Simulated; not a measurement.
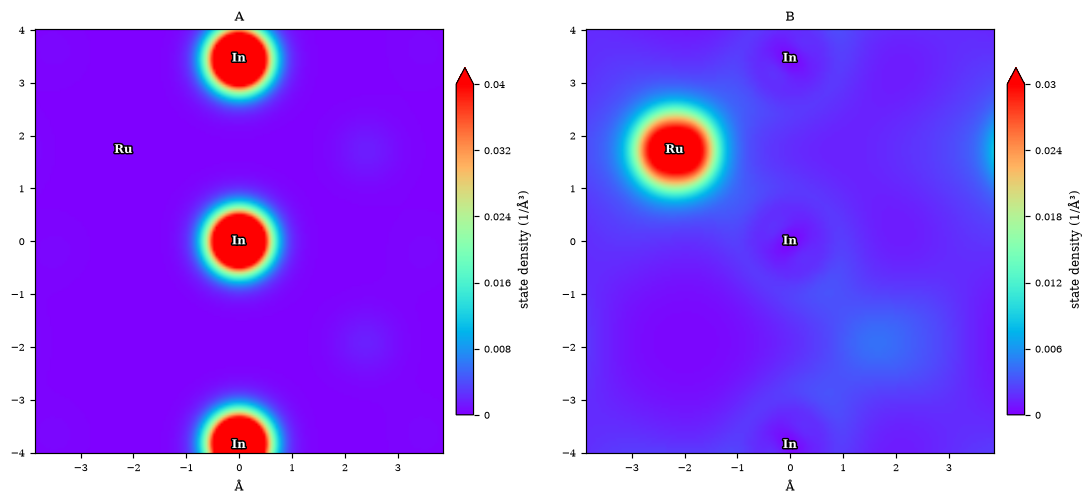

In₃Ru: densities of the states in two energy windows, on the (100) plane of the conventional cell.

Space group P4_2/mnm. The cell comes from a database of computed structures, not from a measurement.

The calculation used DFT r2SCAN, scalar-relativistic, plane waves, PAW.

In a PAW calculation such maps are meaningful between the atoms, not at the nuclei.

**The windows, about the valence-band maximum, are −15.1 to −14.4 eV and −9.6 to 0.0 eV. Which panel shows which?**

Panel A: −15.1 to −14.4 eV, a separate group of bands (semicore or deep states), mainly In 4d (over 95 %).
Panel B: −9.6 to 0.0 eV, the whole upper valence band, mainly Ru 4d (45 %), In 5p (30 %) and In 5s (20 %).
The characters are Löwdin shares on a minimal set of atomic orbitals.

Of two timed runs behind this (inputs of 16 atoms), the shorter took 2 min of wall time and the longer 3.4 min, on 4 threads of Arm Neoverse N1. The hosts were shared, and the program was a development build.
